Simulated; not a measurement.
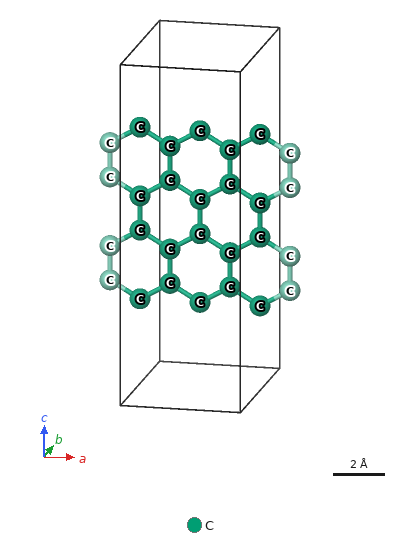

The starting structure (ball-and-stick view of the 2 repeat of the cell, with the vacuum cut short, seen slightly off an axis; neighbours outside the cell are drawn fainter). Near neighbours in the crystal (not all of them lie inside the picture): C has 2 C at 1.42 Å; C has 3 C at 1.42 Å.

C: geometry relaxation

C (slab, 8 atoms in the cell), set up with DFT, PBEsol, plane waves, PAW.

The structure derives from a Materials Project entry. The input holds or restrains some coordinates.

Input file:
```yaml
crystal:
  lattice:
    - [2.458814022, 0.0, 0.0]
    - [0.0, 8.5228814198, 0.0]
    - [0.0, 0.0, 24.0979846874]
  atoms:
    - { symbol: C, position: [0.0, 0.0, 0.3527265915] }
    - { symbol: C, position: [0.5, 0.0, 0.3821812732] }
    - { symbol: C, position: [0.5, 0.0, 0.4410906366] }
    - { symbol: C, position: [0.0, 0.0, 0.4705453183] }
    - { symbol: C, position: [0.0, 0.0, 0.5294546817] }
    - { symbol: C, position: [0.5, 0.0, 0.5589093634] }
    - { symbol: C, position: [0.5, 0.0, 0.6178187268] }
    - { symbol: C, position: [0.0, 0.0, 0.6472734085] }
basis:
  ecutwfc: 420
  ecutrho_ratio: 0
kpoints:
  mp_grid: { grid: [12, 4, 1] }
hamiltonian:
  xc: pbesol
scf:
  occupations: { method: gaussian, width: 0.1 }
  max_iter: 80
output:
  forces: true
  eigenvalues: true
relax:
  adjacent_minimum: "off"
  f_tol: 0.03
  max_steps: 70
  constraints: [{ sites: [0, 1, 2, 3] }]
efield:
  axis: 3
  dipole_correction: true
  ramp_width: 0.04
```

Hardware: 1 thread of Intel Xeon (Sapphire Rapids), 32 GiB of memory available, shared host.

Launch command:
```bash
dft run input.yaml --threads 1 --pin off --max-ram 2560MiB --backend cpu --events-out ev --progress --plain --runs-dir out
```

Log:
```
Error: invalid value for `basis.ecutrho_ratio`: must be in [1, 1024]; got 0
```

Outcome:

```csv
quantity,value
outcome,refused by the program
```

Diagnosis:

The input was spoiled on purpose: a density cutoff below the usual four times the waves' (`basis.ecutrho_ratio`). The density grid cannot represent the products of the waves. The program refused the input: “invalid value for `basis.ecutrho_ratio`: must be in [1, 1024]; got 0”
